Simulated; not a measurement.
**Run report: Al (charge −2), single-point calculation (part 2 of 2)**

The same run, continued: Al (defect cell, 63 atoms in the cell, total charge −2); DFT PBE, scalar-relativistic, plane waves, PAW, spin-polarised; cutoff 420 eV, 1×1×1 k-mesh, Gaussian smearing of 0.05 eV, collinear spins. The structure derives from a Materials Project entry.

Output, continued:
```
--- Per-component energies (eV) ---
  E_band       = 690.255128
  E_kinetic    = 1497.862704
  E_local      = 566.759628  (includes V_loc(G=0)·N_el)
  E_nonlocal   = 656.650499
  E_hartree    = 32.309389
  E_xc         = -2529.997269
  E_vxc        = -1859.304264  (∫ρ·V_xc dr)
  E_paw        = -29449.087998  (= ΣΔE_a)
  E_vpaw       = -236.332087  (= ΣTr[D̂ρ^β])
  E_aug_tail   = -0.000134  (compensation charges beyond the density's cutoff)
  E_ewald      = -4606.055231
  E_smearing   = -0.046145  (= −TS)
  E_closure    = 0.000000  (closes the sum)
  E_deformation_potential = -30.437884  (in the stress; not in F)
  Σ components = -33831.604559   (vs F -33831.604559, Δ=0.00e0)
--- Forces (eV/Å), atoms counted from 1 ---
  atom   1  Al    -0.04288818     0.06856866     0.02254218
  atom   2  Al     0.05211633    -0.05649597     0.04500922
  atom   3  Al    -0.04598562    -0.01661792     0.02165583
  atom   4  Al    -0.01165656     0.05917746    -0.04526786
  atom   5  Al    -0.08841159    -0.04019585     0.04017252
  atom   6  Al     0.00929056     0.17475170    -0.06114449
  atom   7  Al    -0.01396295     0.04640353     0.04825947
  atom   8  Al    -0.06123877    -0.01659707    -0.02688446
  atom   9  Al    -0.00597790     0.06219553    -0.02887094
  atom  10  Al     0.12086981    -0.02424474     0.17787347
  atom  11  Al    -0.04717000    -0.01980511     0.04692771
  atom  12  Al    -0.00580551    -0.05367468    -0.01844872
  atom  13  Al     0.06151143     0.00797873     0.06206618
  atom  14  Al    -0.06848988     0.07563781     0.04057948
  atom  15  Al    -0.03502688    -0.05381603    -0.06779034
  atom  16  Al     0.09510558     0.08332531    -0.00857036
  atom  17  Al    -0.02527333    -0.04223429     0.01226844
  atom  18  Al     0.07760314    -0.02537644    -0.12461451
  atom  19  Al    -0.04642192     0.00429762    -0.01824831
  atom  20  Al     0.12586743    -0.03757175     0.01517692
  atom  21  Al    -0.06191628    -0.01133614     0.03117207
  atom  22  Al     0.08067780    -0.00289710    -0.06154626
  atom  23  Al    -0.02414770    -0.00858666     0.13937668
  atom  24  Al    -0.00328118     0.05076683    -0.08590460
  atom  25  Al    -0.06484029    -0.03043469     0.00634278
  atom  26  Al     0.05121726    -0.01727724     0.01174713
  atom  27  Al    -0.10340304     0.02817915    -0.09050225
  atom  28  Al    -0.01867019     0.01368747    -0.00448678
  atom  29  Al    -0.03195047     0.03640681     0.01495478
  atom  30  Al     0.11199504    -0.01536422    -0.11585891
  atom  31  Al    -0.08060237    -0.16227502     0.04866435
  atom  32  Al     0.03336491    -0.00898373     0.01881019
  atom  33  Al     0.04721336     0.03173606    -0.04721353
  atom  34  Al    -0.10604145    -0.00548250    -0.01526108
  atom  35  Al    -0.01007601    -0.06232855     0.03193748
  atom  36  Al    -0.00663501    -0.08280859     0.10824726
  atom  37  Al     0.00878035     0.00868402    -0.09160598
  atom  38  Al    -0.00087272    -0.03398659     0.02539168
  atom  39  Al     0.02849445     0.03174743    -0.02207616
  atom  40  Al    -0.09377608    -0.03265652    -0.01029918
  atom  41  Al     0.09006975    -0.00254724    -0.05560159
  atom  42  Al     0.10824192     0.02108983     0.08313052
  atom  43  Al     0.04869522    -0.06249301    -0.09049495
  atom  44  Al     0.01797456     0.05860480    -0.00143695
  atom  45  Al     0.00803821    -0.02889292    -0.03885846
  atom  46  Al    -0.02098343     0.04372425    -0.01387169
  atom  47  Al    -0.02610338     0.02844412     0.01890990
  atom  48  Al    -0.09478339    -0.05503964     0.12935835
  atom  49  Al     0.07928851     0.02123819    -0.04126977
  atom  50  Al     0.01491033    -0.06153411    -0.02605876
  atom  51  Al     0.03360442     0.01463533    -0.02810203
  atom  52  Al    -0.04885184    -0.01528097     0.00924775
  atom  53  Al    -0.01117310    -0.02188034     0.00560830
  atom  54  Al    -0.04937510    -0.03601822    -0.00473314
  atom  55  Al     0.05042532     0.08866180    -0.05368971
  atom  56  Al     0.06431541    -0.05953338    -0.08229630
  atom  57  Al     0.00750972     0.07549146     0.01699270
  atom  58  Al     0.03112819     0.03744911     0.05743330
  atom  59  Al     0.07125744    -0.00954985     0.09124803
  atom  60  Al    -0.07043623    -0.00435077     0.05942468
  atom  61  Al     0.01097986     0.06894854     0.07581578
  atom  62  Al    -0.03966103    -0.03843658    -0.05005679
  atom  63  Al    -0.07465606     0.01477204    -0.08528122
  max |Σ_I F_I| component: 9.60e-7 eV/Å
--- Band table (eV) ---
  k-point 0 ↑: bands = ["-3.2547", "-1.7214", "-1.6839", "-1.5774", "-1.5559", "-1.4919", "-1.4618", "-1.4411", "-1.4040", "-1.2921", "-1.2352", "-1.1906", "-1.1036", "0.2440", "0.2828", "0.3520", "0.3725", "0.3995", "0.5032", "1.8064", "1.8156", "1.8445", "1.9123", "1.9310", "1.9449", "1.9809", "2.0050", "2.0304", "2.0491", "2.0634", "2.0855", "2.0912", "2.1376", "2.1702", "2.2033", "2.2275", "2.2485", "2.3138", "2.3497", "2.4160", "2.4926", "2.5597", "2.6687", "3.5963", "3.6350", "3.6664", "3.7175", "3.7842", "3.8327", "3.9145", "4.0068", "4.0223", "4.0643", "4.0869", "4.3120", "4.9945", "5.0291", "5.1198", "5.2291", "5.2845", "5.3315", "5.3859", "5.5108", "5.5177", "5.5467", "5.5957", "5.6224", "5.6471", "5.6878", "5.7446", "5.7684", "5.8177", "5.8623", "5.9187", "5.9494", "5.9886", "6.1028", "6.1510", "6.2149", "6.9858", "7.0242", "7.0826", "7.0972", "7.1148", "7.1309", "7.7709", "7.8281", "8.2724", "8.3070", "8.3562", "8.3764", "8.4310", "8.4373", "8.4808", "8.6217", "8.6820", "8.7174", "8.7506", "8.8154", "8.8440", "8.8512", "8.8645", "8.8982", "8.9295", "8.9549", "8.9832", "9.0106", "9.0504", "9.0569", "9.0651", "9.1261", "9.1534", "9.1653", "9.1903", "9.2437", "9.2621", "9.3260", "9.3377", "9.3570", "9.3880", "9.4210", "9.4634", "9.4886", "9.5232", "9.5468", "9.5639", "9.5818", "9.6277", "9.6563", "9.7079", "9.7369", "9.7636", "9.8110", "9.8411", "9.9958", "10.4340", "10.4776", "10.5837", "10.6782", "10.6859", "11.7339", "11.8038", "11.8488", "11.8972", "11.9355", "11.9950", "12.0297", "12.0599", "12.0887", "12.1292", "12.1522", "12.1685", "12.2390", "12.2677", "12.3009", "12.3644", "12.3801", "12.4119", "12.4191", "12.4751"]
  k-point 0 ↓: bands = ["-3.2395", "-1.7041", "-1.6675", "-1.5621", "-1.5408", "-1.4750", "-1.4474", "-1.4249", "-1.3897", "-1.2785", "-1.2233", "-1.1759", "-1.0888", "0.2571", "0.2973", "0.3682", "0.3864", "0.4169", "0.5178", "1.8216", "1.8320", "1.8596", "1.9264", "1.9490", "1.9596", "1.9954", "2.0195", "2.0452", "2.0647", "2.0771", "2.1000", "2.1063", "2.1538", "2.1856", "2.2169", "2.2405", "2.2640", "2.3286", "2.3657", "2.4318", "2.5064", "2.5728", "2.6832", "3.6095", "3.6489", "3.6835", "3.7319", "3.7989", "3.8506", "3.9281", "4.0220", "4.0388", "4.0793", "4.1040", "4.3234", "5.0082", "5.0462", "5.1359", "5.2457", "5.3013", "5.3451", "5.4024", "5.5254", "5.5322", "5.5629", "5.6134", "5.6380", "5.6612", "5.7020", "5.7571", "5.7826", "5.8342", "5.8763", "5.9337", "5.9655", "6.0013", "6.1190", "6.1649", "6.2274", "6.9996", "7.0370", "7.0976", "7.1123", "7.1322", "7.1493", "7.7841", "7.8434", "8.2857", "8.3201", "8.3680", "8.3899", "8.4448", "8.4522", "8.4946", "8.6375", "8.7377", "8.7478", "8.7674", "8.8280", "8.8599", "8.8648", "8.8782", "8.9123", "8.9411", "8.9688", "8.9964", "9.0223", "9.0650", "9.0676", "9.0785", "9.1391", "9.1666", "9.1778", "9.2043", "9.2578", "9.2741", "9.3383", "9.3531", "9.3706", "9.4007", "9.4347", "9.4758", "9.5006", "9.5350", "9.5598", "9.5762", "9.5957", "9.6414", "9.6708", "9.7218", "9.7493", "9.7774", "9.8237", "9.8547", "10.0100", "10.4470", "10.4924", "10.5999", "10.6955", "10.7026", "11.7484", "11.8176", "11.8624", "11.9112", "11.9486", "12.0139", "12.0467", "12.0748", "12.1037", "12.1431", "12.1650", "12.1808", "12.2531", "12.2819", "12.3148", "12.3789", "12.3936", "12.4269", "12.4318", "12.4885"]
--- Löwdin populations: 63 sites ---
  site symbol       q [e]    m [muB]
     0     Al      2.9688     0.0142
     1     Al      2.9893     0.0106
     2     Al      3.0126     0.0052
     3     Al      2.9944     0.0165
     4     Al      2.9897     0.0165
     5     Al      2.9835     0.0097
     6     Al      2.9816     0.0235
     7     Al      2.9673     0.0089
     8     Al      2.9572     0.0370
     9     Al      3.0192     0.0201
    10     Al      2.9480     0.0205
    11     Al      3.0322     0.0031
    12     Al      2.9373     0.0096
    13     Al      3.0184     0.0103
    14     Al      2.9520     0.0115
    15     Al      2.9269     0.0095
    16     Al      2.9892     0.0207
    17     Al      3.0118     0.0093
    18     Al      2.9430     0.0083
    19     Al      3.0095     0.0046
    20     Al      3.0590     0.0030
    21     Al      3.0080     0.0142
    22     Al      3.0125     0.0044
    23     Al      2.9902     0.0161
    24     Al      2.9659     0.0135
    25     Al      2.9778     0.0114
    26     Al      2.9767     0.0080
    27     Al      2.9883     0.0031
    28     Al      2.9697     0.0113
    29     Al      2.9464     0.0119
    30     Al      3.0810     0.0134
    31     Al      2.9839     0.0140
    32     Al      3.0304     0.0027
    33     Al      2.9874     0.0054
    34     Al      3.0195     0.0297
    35     Al      2.9960     0.0142
    36     Al      2.9305     0.0074
    37     Al      2.9435     0.0017
    38     Al      2.9134     0.0053
    39     Al      2.9879     0.0107
    40     Al      2.9600     0.0076
    41     Al      2.9828     0.0070
    42     Al      2.9978     0.0217
    43     Al      2.9850     0.0085
    44     Al      2.9968     0.0055
    45     Al      2.9948     0.0073
    46     Al      2.9565     0.0147
    47     Al      2.9735     0.0098
    48     Al      2.9478     0.0164
    49     Al      3.0183     0.0108
    50     Al      2.9676     0.0136
    51     Al      3.0190    -0.0000
    52     Al      2.9908     0.0207
    53     Al      3.0343     0.0112
    54     Al      2.9899     0.0067
    55     Al      2.9985     0.0106
    56     Al      3.0349     0.0064
    57     Al      2.9374     0.0008
    58     Al      2.9636     0.0111
    59     Al      3.0242     0.0067
    60     Al      2.9819     0.0203
    61     Al      2.9489     0.0068
    62     Al      3.0278     0.0284
  spilling = 0.015018 (of n_electrons = 191.000000)
--- Bader charges: 63 sites ---
  site symbol  charge [e]  shift [e]    m [muB]
     0     Al     -0.1712     0.0010     0.0138
     1     Al     -0.0638     0.0007     0.0126
     2     Al     -0.0667     0.0000     0.0103
     3     Al     -0.0191     0.0000     0.0191
     4     Al      0.0695     0.0009     0.0146
     5     Al      0.0209     0.0006     0.0126
     6     Al      0.0289     0.0006     0.0194
     7     Al     -0.0319     0.0002     0.0090
     8     Al      0.0439     0.0001     0.0255
     9     Al     -0.0840     0.0006     0.0255
    10     Al      0.0194     0.0001     0.0155
    11     Al     -0.0630     0.0011     0.0065
    12     Al      0.0523     0.0004     0.0105
    13     Al     -0.0196     0.0006     0.0137
    14     Al      0.0567     0.0011     0.0115
    15     Al      0.0037     0.0007     0.0079
    16     Al     -0.0174     0.0011     0.0170
    17     Al     -0.0037     0.0003     0.0114
    18     Al      0.0830     0.0003     0.0104
    19     Al     -0.0658     0.0003     0.0080
    20     Al     -0.0889     0.0005     0.0048
    21     Al     -0.0805     0.0001     0.0160
    22     Al     -0.1212     0.0005     0.0064
    23     Al     -0.1208     0.0000     0.0186
    24     Al      0.0257     0.0001     0.0166
    25     Al      0.0162     0.0000     0.0103
    26     Al      0.0146     0.0002     0.0096
    27     Al     -0.0863     0.0026     0.0048
    28     Al      0.1179     0.0001     0.0095
    29     Al     -0.1915     0.0033     0.0207
    30     Al     -0.1753     0.0019     0.0170
    31     Al     -0.0710     0.0005     0.0119
    32     Al     -0.1152     0.0001     0.0078
    33     Al      0.0544     0.0036     0.0076
    34     Al     -0.1285     0.0002     0.0232
    35     Al     -0.0682     0.0002     0.0143
    36     Al      0.1018     0.0005     0.0073
    37     Al      0.1236     0.0001     0.0029
    38     Al      0.0841     0.0000     0.0065
    39     Al     -0.1041     0.0009     0.0124
    40     Al      0.0366     0.0003     0.0084
    41     Al     -0.0470     0.0002     0.0088
    42     Al     -0.0586     0.0003     0.0176
    43     Al     -0.0983     0.0019     0.0106
    44     Al     -0.0919     0.0013     0.0096
    45     Al     -0.0036     0.0003     0.0078
    46     Al      0.0816     0.0005     0.0123
    47     Al     -0.1002     0.0014     0.0114
    48     Al      0.0075     0.0002     0.0131
    49     Al     -0.0341     0.0004     0.0129
    50     Al      0.0562     0.0005     0.0108
    51     Al     -0.1576     0.0006     0.0067
    52     Al      0.0030     0.0005     0.0159
    53     Al     -0.1287     0.0008     0.0099
    54     Al     -0.1325     0.0001     0.0084
    55     Al     -0.0339     0.0001     0.0121
    56     Al     -0.1558     0.0008     0.0086
    57     Al      0.1084     0.0006     0.0056
    58     Al      0.0391     0.0000     0.0102
    59     Al     -0.0528     0.0002     0.0145
    60     Al      0.0042     0.0005     0.0144
    61     Al     -0.0269     0.0003     0.0078
    62     Al     -0.1735     0.0003     0.0272
  estimated error of the sums over rays = 6.9e-4 e
```

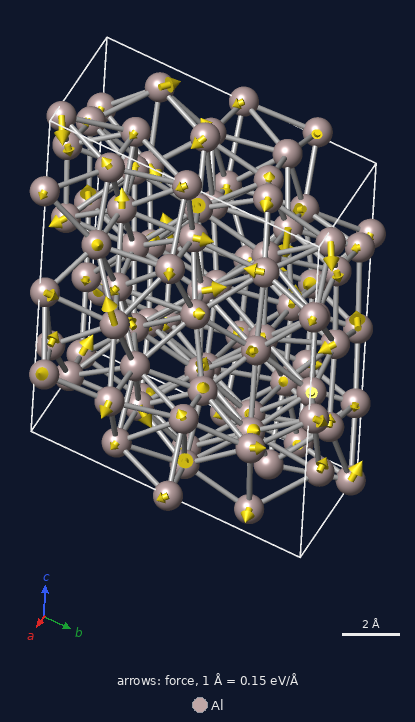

Fig. 1: Forces on the atoms as yellow arrows (ball-and-stick view of the cell of the calculation, seen slightly off an axis). The largest act on Al10 (0.22 eV/Å); Al6, Al31 (0.19 eV/Å); Al48 (0.17 eV/Å); Al30 (0.16 eV/Å), among others. Atoms are counted from 1 in the order of the input and aren't labelled in the picture. 

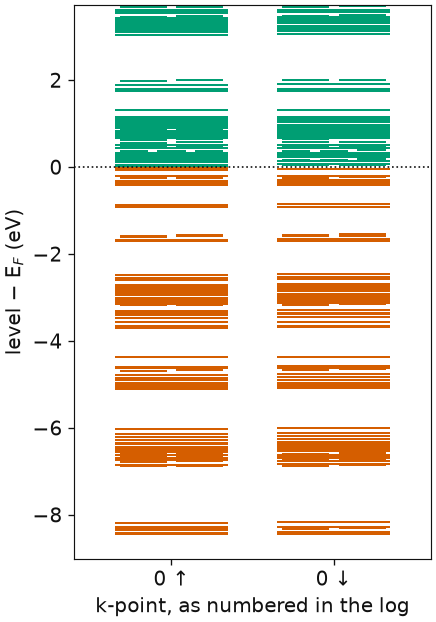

Fig. 2: Kohn–Sham levels near the Fermi level (dotted) at the few k-points that the log prints; levels within 0.02 eV of each other stand side by side. Among these points the highest filled and lowest empty levels are 0.04 eV apart, which is the gap on the mesh.

Summary:

- outcome: converged
- electrons treated: 191
- free energy: −33831.6046 eV
- Fermi energy: 8.692 eV
- gap on the k-point mesh: 0.04 eV
- net moment of the cell: 0.77 μB
- integrated absolute moment: 0.83 μB
- largest force (length of the vector): 0.216 eV/Å
- hardware: 4 threads of Arm Neoverse N1, 98 GiB of memory available, shared host
- wall time: 5.8 min (CPU time 23 min)
- peak memory: 1.3 GiB

Notes:

Warnings of the run: no lower state was ruled out. The cell is charged and computed with a neutralising background, so its energy and pressure depend on the cell and aren't those of a real crystal. The k-point mesh may be coarse for a cell of this size, so the results may not be converged.
